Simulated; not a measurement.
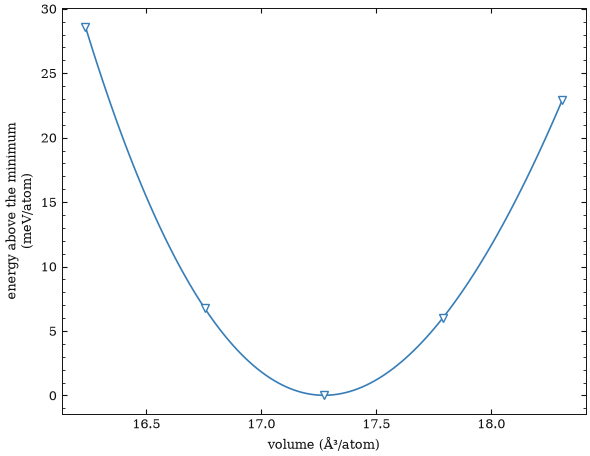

The plot gives the computed energy above the minimum against volume.

Calculation: third-order Birch-Murnaghan fit to density functional energies at scaled volumes of the given relaxed cell, shape and atoms relaxed at each volume (as far as symmetry leaves them free); energies count from the fitted minimum; plane waves with PAW datasets, Γ-centred k mesh. Level: PBEsol, no spin polarisation.

Question: For which of these solids was it computed?
A. NiS, R3m (No. 160)
B. SnAs, Fm-3m (No. 225)
C. ZrGeS, P4/nmm (No. 129)

Answer: C, ZrGeS: energy above the minimum from 0.0 meV/atom to 28.6 meV/atom, V0 17.27 Å³/atom, B0 131 GPa. The others give: SnAs, energy above the minimum from 0.0 meV/atom to 21.2 meV/atom, V0 23.29 Å³/atom, B0 73.5 GPa; NiS, energy above the minimum from 0.0 meV/atom to 24.4 meV/atom, V0 13.18 Å³/atom, B0 146 GPa.

For NiS, limits of the calculation: no spin polarisation, a magnetic state may lie lower.

Timing: 15 of the runs behind this (inputs of 2 to 6 atoms) needed 1.5 s to 1.9 min of wall time each (median 43 s), on 1 to 2 threads of various AMD EPYC, Arm Neoverse and Intel Xeon processors. The hosts were shared, and the program was a development build.
